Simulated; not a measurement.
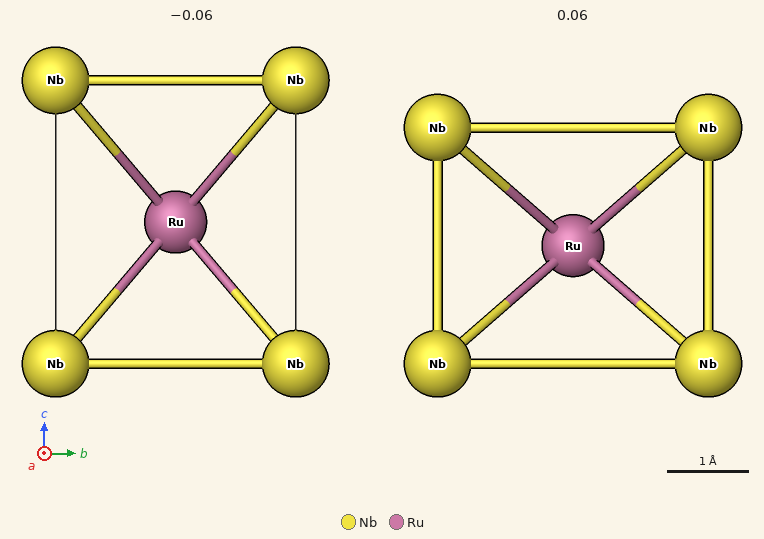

Crystalline NbRu (set up in Pm-3m), under biaxial strain in the a–b plane (c relaxed, atoms fixed by symmetry), with energies (extrapolated to zero smearing) counted from the relaxed crystal, which is the row at zero. The picture shows the first and the last member. The picture is a ball-and-stick view of the cell of the calculation, seen along the a axis.

Computed with an electronic-structure code: DFT PBE, scalar-relativistic, plane waves, PAW. Set-up: plane-wave cutoff 420 eV; k-point mesh 14 × 14 × 14; occupations gaussian; smearing width 0.1 eV; no spin polarisation; force threshold 0.008 eV/Å.

```json
{"strain": "−0.06", "energy (meV/atom)": "−7.73", "a (Å)": "2.983", "c (Å)": "3.519"}
{"strain": "−0.04", "energy (meV/atom)": "?", "a (Å)": "?", "c (Å)": "?"}
{"strain": "−0.02", "energy (meV/atom)": "−19.29", "a (Å)": "3.110", "c (Å)": "3.350"}
{"strain": "0.0", "energy (meV/atom)": "0.00", "a (Å)": "3.173", "c (Å)": "3.173"}
{"strain": "0.02", "energy (meV/atom)": "−7.12", "a (Å)": "3.237", "c (Å)": "3.050"}
{"strain": "0.04", "energy (meV/atom)": "1.16", "a (Å)": "3.300", "c (Å)": "2.982"}
{"strain": "0.06", "energy (meV/atom)": "33.49", "a (Å)": "3.364", "c (Å)": "2.933"}
```

Fill in the missing row.

Answer. A parabola through three neighbouring rows (−0.06, −0.02, 0.0) gives, with Lagrange weights, (0.3333)(−7.73) + (1.0000)(−19.29) + (−0.3333)(0.00) = −21.87 meV/atom. The calculation gives −26.67 meV/atom (a = 3.046 Å, c = 3.431 Å). The estimate is 4.80 meV/atom too high. The miss is large: three rows don't fix the curve here, or the series isn't smooth. Both neighbours of the unstrained cell lie lower, so it is unstable to this strain at this level. From the first member to the last: Ru–Ru 3.519 → 2.933 Å, Nb–Nb 3.519 → 2.933 Å, Nb–Nb 2.983 → 3.364 Å.

The whole series:

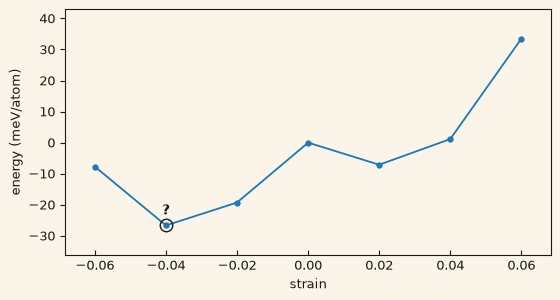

Wall times with 2 atoms in the input, where recorded: PBE single point, 3.5 s; PBE cell relaxation (6 runs), 53 to 77 s each. They ran on one thread (processor not recorded). Each time covers all that its run computed. The program was a development build.
